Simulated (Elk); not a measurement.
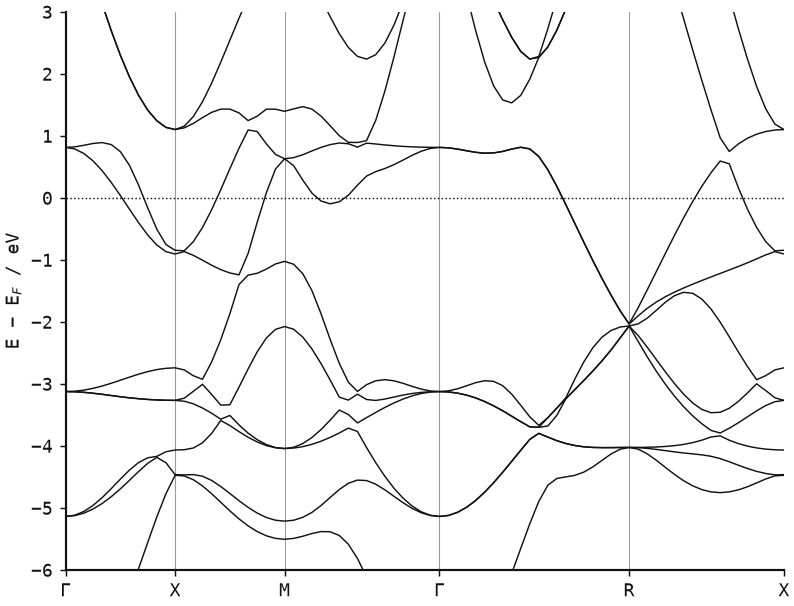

Band structure. Energies are counted from the Fermi level.

Question: Which Bravais lattice do the labels of the path belong to?

Answer: A simple cubic lattice: the path Γ–X–M–Γ–R–X runs through the special points of its Brillouin zone.

The material is CsCl-type HfPd, space group Pm-3m (No. 221), 2 atoms in the cell; cubic a = 3.306 Å.

Method: LDA, all-electron APW+lo, no spin polarisation, no spin-orbit coupling, 5×5×5 k mesh, Fermi-Dirac smearing of 0.05 eV (Elk 11.2.3 (patched build)).

Question: Is there a gap at the Fermi level?

Answer: A metal: 2 bands cross the Fermi level along this path.

Question: Which levels at Γ lie nearest to the Fermi level?

Answer: At Γ the nearest levels lie 3.12 eV below and 0.81 eV above the Fermi level.

Question: On which lines of the path do bands cross the Fermi level?

Answer: Bands cross the Fermi level on every line of the path.

The k mesh is coarse (spacing up to 0.38 Å⁻¹), so the values aren't converged. Spin-orbit coupling is left out, which matters for Hf. The cell comes from a database of computed structures, and whether it is the stable form of this composition wasn't checked.

Cost: the LDA band structure behind this (2 atoms in its input) took 50 s of wall time on 2 threads of Intel Xeon at 2.5 GHz (Skylake/Cascade Lake). Command: `OMP_NUM_THREADS=2 elk`. The host was shared with other jobs, which can slow a run.
